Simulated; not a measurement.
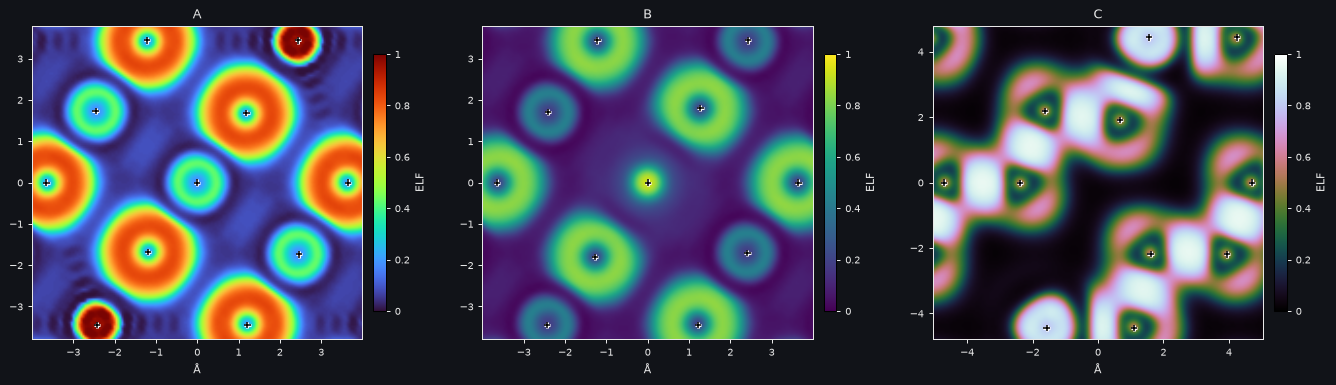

The ELF of 3 systems, each on a plane through atoms (crosses mark nuclei in the plane).

Level of theory: DFT PBEsol, scalar-relativistic, plane waves, PAW.

System 1: Mg15CuO16 (cell charge −1, with a compensating background) (cell with a defect), the (010) plane of the calculation cell. Computed without spin polarisation.

```yaml
crystal:
  lattice:
    - [4.21405, 4.21405, 4.21405]
    - [-4.21405, -4.21405, 4.21405]
    - [4.21405, -4.21405, -4.21405]
  atoms:
    - { symbol: Cu, position: [0.75000, 0.25000, 0.00000] }
    - { symbol: Mg, position: [0.99797, 0.00203, 0.00000] }
    - { symbol: Mg, position: [0.75000, 0.49797, 0.75203] }
    - { symbol: Mg, position: [0.99797, 0.25000, 0.75203] }
    - { symbol: Mg, position: [0.25407, 0.00203, 0.75203] }
    - { symbol: Mg, position: [0.25000, 0.75000, 0.00000] }
    - { symbol: Mg, position: [0.50203, 0.49797, 0.00000] }
    - { symbol: Mg, position: [0.75000, 0.00203, 0.24797] }
    - { symbol: Mg, position: [0.75000, 0.75000, 0.50000] }
    - { symbol: Mg, position: [0.99797, 0.49797, 0.49593] }
    - { symbol: Mg, position: [0.25000, 0.25000, 0.50000] }
    - { symbol: Mg, position: [0.50203, 0.00203, 0.50407] }
    - { symbol: Mg, position: [0.50203, 0.75407, 0.75203] }
    - { symbol: Mg, position: [0.99797, 0.74593, 0.24797] }
    - { symbol: Mg, position: [0.24593, 0.49797, 0.24797] }
    - { symbol: Mg, position: [0.50203, 0.25000, 0.24797] }
    - { symbol: O, position: [0.48774, 0.25000, 0.73774] }
    - { symbol: O, position: [0.75000, 0.98774, 0.73774] }
    - { symbol: O, position: [0.50000, 0.50000, 0.50000] }
    - { symbol: O, position: [0.75000, 0.25000, 0.50000] }
    - { symbol: O, position: [0.00000, 0.00000, 0.50000] }
    - { symbol: O, position: [0.00000, 0.75000, 0.75000] }
    - { symbol: O, position: [0.25000, 0.50000, 0.75000] }
    - { symbol: O, position: [0.48774, 0.98774, 0.00000] }
    - { symbol: O, position: [0.50000, 0.75000, 0.25000] }
    - { symbol: O, position: [0.75000, 0.51226, 0.26226] }
    - { symbol: O, position: [0.01226, 0.25000, 0.26226] }
    - { symbol: O, position: [0.25000, 0.00000, 0.25000] }
    - { symbol: O, position: [0.25000, 0.75000, 0.50000] }
    - { symbol: O, position: [0.75000, 0.75000, 0.00000] }
    - { symbol: O, position: [0.01226, 0.51226, 0.00000] }
    - { symbol: O, position: [0.25000, 0.25000, 0.00000] }
```

System 2: LuSi31 (cell with a defect), the (11̄0) plane of the calculation cell. Spin-polarised.

```
Lu Si
1.0
    -5.43383   -5.43383   -5.43383
     5.43383    5.43383   -5.43383
     5.43383   -5.43383    5.43383
Lu Si
1 31
Cartesian
  4.0754 -1.3585 -4.0754
  4.0644 -4.1162 -1.3176
  6.8332 -1.3475 -1.3176
  -1.3585 -1.3585 -4.0754
  6.7514 -4.0345 1.3475
  4.0754 4.0754 -4.0754
  -1.3694 -4.0345 -1.3993
  1.3176 -1.3694 -1.3176
  -1.3475 -4.0345 -6.7514
  1.3176 -1.3475 -6.8332
  1.3993 -4.0345 1.3694
  4.0754 -1.3585 1.3585
  1.3176 -4.1162 -4.0644
  4.0864 -4.1162 4.0345
  1.3993 -6.8033 -1.3993
  -4.0345 -4.1162 -4.0864
  2.5299 -2.9039 -5.6208
  2.7386 -5.4400 -2.7386
  5.6208 -2.9039 -2.5299
  2.7232 -8.1291 0.0217
  -0.0062 -0.0216 -5.4122
  2.7385 2.7231 -5.4122
  -2.6952 -5.4555 -2.7231
  -0.0062 -2.6953 -2.7385
  2.5299 0.1870 -2.5299
  5.4122 2.7231 -2.7385
  0.1870 -5.2469 -0.1870
  2.7385 -2.6953 0.0062
  5.4122 -0.0216 0.0062
  2.7231 -5.4555 2.6952
  -0.0217 -8.1291 -2.7232
  5.4122 -5.4401 -5.4122
```

System 3: LiMg15O16 (cell with a defect), the (001) plane of the calculation cell. Spin-polarised.

```
Li Mg O
1.0
     4.21405    4.21405    4.21405
    -4.21405   -4.21405    4.21405
     4.21405   -4.21405   -4.21405
Li Mg O
1 15 16
Direct
  0.75000 0.25000 0.00000
  0.99736 0.00264 0.00000
  0.75000 0.49736 0.75264
  0.99736 0.25000 0.75264
  0.25527 0.00264 0.75264
  0.25000 0.75000 0.00000
  0.50264 0.49736 0.00000
  0.75000 0.00264 0.24736
  0.75000 0.75000 0.50000
  0.99736 0.49736 0.49473
  0.25000 0.25000 0.50000
  0.50264 0.00264 0.50527
  0.50264 0.75527 0.75264
  0.99736 0.74473 0.24736
  0.24473 0.49736 0.24736
  0.50264 0.25000 0.24736
  0.49471 0.25000 0.74471
  0.75000 0.99471 0.74471
  0.50000 0.50000 0.50000
  0.75000 0.25000 0.50000
  0.00000 0.00000 0.50000
  0.00000 0.75000 0.75000
  0.25000 0.50000 0.75000
  0.49471 0.99471 0.00000
  0.50000 0.75000 0.25000
  0.75000 0.50529 0.25529
  0.00529 0.25000 0.25529
  0.25000 0.00000 0.25000
  0.25000 0.75000 0.50000
  0.75000 0.75000 0.00000
  0.00529 0.50529 0.00000
  0.25000 0.25000 0.00000
```

Question: Which map belongs to which system?

Answer: Panel A is system 3, LiMg15O16: the plane holds Li, Mg and O. Mg–O (2.06 Å): the ELF peaks at about 0.85 in the valence shell of O, 0.6 Å from its nucleus, and is about 0.30 at the midpoint. Panel B is system 1, Mg15CuO16: the plane holds Cu, Mg and O. Mg–O (2.00 Å): the ELF peaks at about 0.85 in the valence shell of O, 0.6 Å from its nucleus, and is about 0.30 at the midpoint: a closed-shell, largely ionic contact. Panel C is system 2, LuSi31: the plane holds Lu and Si. Si–Si (2.32 Å): the ELF peaks at about 0.95 between the atoms.

Cost: 3 timed runs behind this (PBEsol relaxation; inputs of 32 atoms) took 6.9 to 38 s of wall time each, on 8 threads of Arm Neoverse V1. Launch command: `dft run input.yaml --threads 8 --pin off --max-ram 16384MiB --backend cpu --events-out ev --progress --plain --runs-dir out`. The hosts were shared, and the program was a development build.
